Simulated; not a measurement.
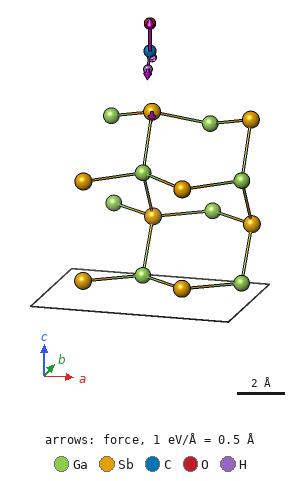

Starting geometry of a slab of composition Ga$_{8}$Sb$_{8}$H$_{2}$CO (cut from the F-43m phase) with the computed forces as purple arrows. The picture is a ball-and-stick view of the cell of the calculation, outlined in the plane, without the vacuum (origin shifted), seen slightly off an axis.

Case: 1 CH2O a cell, inverted, over a top Sb site. The slab is the (1 1 0) face of GaSb with CH2O on it. 8 atoms are held fixed.

Theory: DFT PBE, scalar-relativistic, plane waves, PAW.

The input:
```yaml
crystal:
  lattice:
    - [8.7876985888, 0.0, 0.0]
    - [0.0, 6.2138412632, 0.0]
    - [0.0, 0.0, 26.3524739416]
  atoms:
    - { symbol: Ga, position: [0.25, 0.5, 0.3035768109] }
    - { symbol: Ga, position: [0.75, 0.5, 0.3035768109] }
    - { symbol: Sb, position: [0.5, 0.25, 0.3035768109] }
    - { symbol: Sb, position: [0.0, 0.25, 0.3035768109] }
    - { symbol: Ga, position: [0.5, 0.0, 0.3869437332] }
    - { symbol: Ga, position: [0.0, 0.0, 0.3869437332] }
    - { symbol: Sb, position: [0.75, 0.75, 0.3869437332] }
    - { symbol: Sb, position: [0.25, 0.75, 0.3869437332] }
    - { symbol: Ga, position: [0.75, 0.5059644456, 0.475568877] }
    - { symbol: Ga, position: [0.25, 0.5059644456, 0.475568877] }
    - { symbol: Sb, position: [0.0, 0.2571877166, 0.47017831] }
    - { symbol: Sb, position: [0.5, 0.2571877166, 0.47017831] }
    - { symbol: Ga, position: [0.0, -0.0600133902, 0.5373872298] }
    - { symbol: Ga, position: [0.5, -0.0600133902, 0.5373872298] }
    - { symbol: Sb, position: [0.25, 0.7258409638, 0.5641810918] }
    - { symbol: Sb, position: [0.75, 0.7258409638, 0.5641810918] }
    - { symbol: C, position: [0.7704195857, 0.5774914616, 0.6762085244] }
    - { symbol: O, position: [0.7704195857, 0.5774914616, 0.7224850145] }
    - { symbol: H, position: [0.7908391713, 0.4291419594, 0.6556336061] }
    - { symbol: H, position: [0.75, 0.7258409638, 0.6556336061] }
basis:
  ecutwfc: 420
kpoints:
  mp_grid: { grid: [2, 3, 1] }
hamiltonian:
  xc: pbe
scf:
  occupations: { method: gaussian, width: 0.1 }
output:
  forces: true
  eigenvalues: true
relax:
  adjacent_minimum: "off"
  f_tol: 0.04
  max_steps: 100
  constraints: [{ sites: [0, 1, 2, 3, 4, 5, 6, 7] }]
efield:
  axis: 3
  dipole_correction: true
  ramp_width: 0.04
```

Run as
```bash
dft run input.yaml --threads 4 --pin off --max-ram 10240MiB --backend cpu --events-out ev --progress --plain --runs-dir out
```

What follows when this structure is relaxed?

Answer. It isn't relaxed: the largest force vector, on C17, is 3.04 eV/Å. The final displacements have little in common with the starting forces (cosine between the two patterns −0.07). The atom that moves furthest is O18 (4.24 Å at 43° to the normal (−c side)). By element the largest moves are O 4.24 Å, C 2.39 Å, H 2.13 Å, Ga 0.34 Å, Sb 0.09 Å. The cell stays as it was. Among the contacts that change: Ga13–O18 6.600 → 2.156 Å, Ga13–Sb15 2.664 → 2.698 Å, Ga6–Sb11 2.714 → 2.683 Å, C17–O18 1.220 → 1.246 Å. New near contacts form, among them: Ga13–O18 (6.60 → 2.16 Å). Among the angles between lasting bonds that change: Ga9–Sb16–Ga13 91.3° → 100.2°, Ga6–Sb11–Ga13 95.9° → 103.4°, Ga10–Sb15–Ga13 91.3° → 97.8°. After 59 accepted moves (77 points after the start) the energy has fallen by 0.904 eV per cell of the calculation. Largest force component left free by the constraints: 3 eV/Å at the start, 0.035 eV/Å at the end. The line search rejected the trial steps at points 2, 8, 11, 14, 19, 22, 32, 39 and more of the run, counted from 0. 3 steps only repeated the SCF at the same geometry. The forces were under the threshold at step 30 (counted from 0), but the run went on from there.

Limits of the set-up: the periodic images lie only 6.2 Å apart, so the values are limited by the cell's size.

Time and hardware: the PBE relaxation behind this (20 atoms in its input) needed 33 min of wall time on 4 threads of AMD EPYC 7R32 (Zen 2), with a peak memory of 3.3 GiB. The host was shared, and the program was a development build.
